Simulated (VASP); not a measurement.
System: SnO₂, space group Pa-3 (No. 205).

The given structure:
```cif
data_structure
_symmetry_space_group_name_H-M 'P 1'
_symmetry_Int_Tables_number 1
_cell_length_a 5.0727
_cell_length_b 5.0727
_cell_length_c 5.0727
_cell_angle_alpha 90.000
_cell_angle_beta 90.000
_cell_angle_gamma 90.000
_cell_volume 130.53
loop_
_atom_site_label
_atom_site_type_symbol
_atom_site_fract_x
_atom_site_fract_y
_atom_site_fract_z
_atom_site_occupancy
Sn1 Sn 0.00000 0.00000 0.00000 1
Sn2 Sn 0.50000 0.00000 0.50000 1
Sn3 Sn 0.50000 0.50000 0.00000 1
Sn4 Sn 0.00000 0.50000 0.50000 1
O1 O 0.66010 0.83990 0.16010 1
O2 O 0.83990 0.16010 0.66010 1
O3 O 0.16010 0.66010 0.83990 1
O4 O 0.33990 0.33990 0.33990 1
O5 O 0.66010 0.66010 0.66010 1
O6 O 0.83990 0.33990 0.16010 1
O7 O 0.16010 0.83990 0.33990 1
O8 O 0.33990 0.16010 0.83990 1
```

Computed with VASP 6.6.1: plane-wave DFT, no spin polarisation; energies at scaled volumes of the given cell, shape and fractions fixed, counted from the fit's minimum, third-order Birch-Murnaghan fit. Level: LDA.

k mesh 4×4×4; occupations Gaussian; smearing width 0.02 eV; potentials VASP PAW LDA potentials, recommended; wave cutoff 520 eV.

Describe the result: the energy and pressure against volume. The volume takes the values 10.44, 10.66, 10.88, 11.10, 11.31 Å³/atom.

A third-order Birch–Murnaghan fit gives V0 = 10.91 Å³/atom, B0 = 231 GPa and B′ = 4.9. The energy is 15.51 meV/atom at volume 10.44 Å³/atom and 10.16 meV/atom at 11.31 Å³/atom; the lowest computed point is at volume 10.88 Å³/atom (0.04 meV/atom), and no other minimum shows among the points. The pressure falls from 10.90 GPa at volume 10.44 Å³/atom to −7.99 GPa at 11.31 Å³/atom, and changes sign near 10.89 Å³/atom.

| volume (Å³/atom) | energy (meV/atom) | pressure (GPa) |
| --- | --- | --- |
| 10.44 | 15.51 | 10.90 |
| 10.66 | 4.21 | 5.32 |
| 10.88 | 0.04 | 0.35 |
| 11.10 | 2.29 | −4.07 |
| 11.31 | 10.16 | −7.99 |

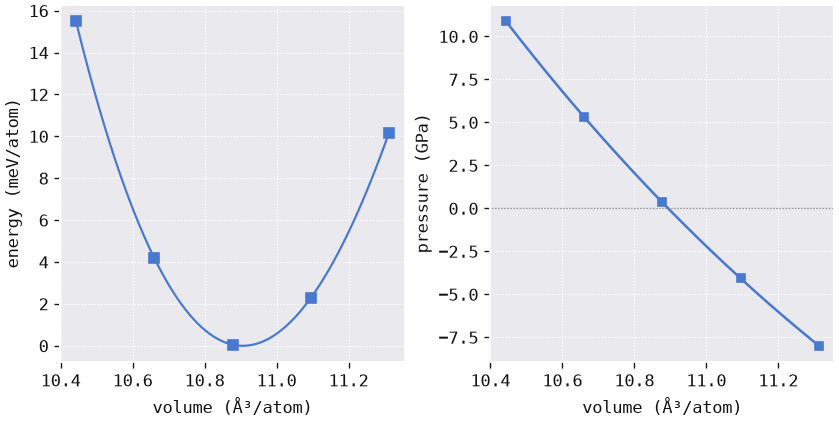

Keep in mind: the atomic fractions, and in a volume scan the shape, are frozen while scaling, which makes layered, chain and framework solids too stiff.

Cost: 6 timed runs behind this (LDA equation of state; inputs of 12 atoms) took 35 s to 3 min of wall time each (median 37 s), on 4 MPI ranks of AMD EPYC 7R13 (Zen 3). Launch command: `mpirun -np 4 vasp_std > vasp.out`. The hosts were shared, so the times are rough.
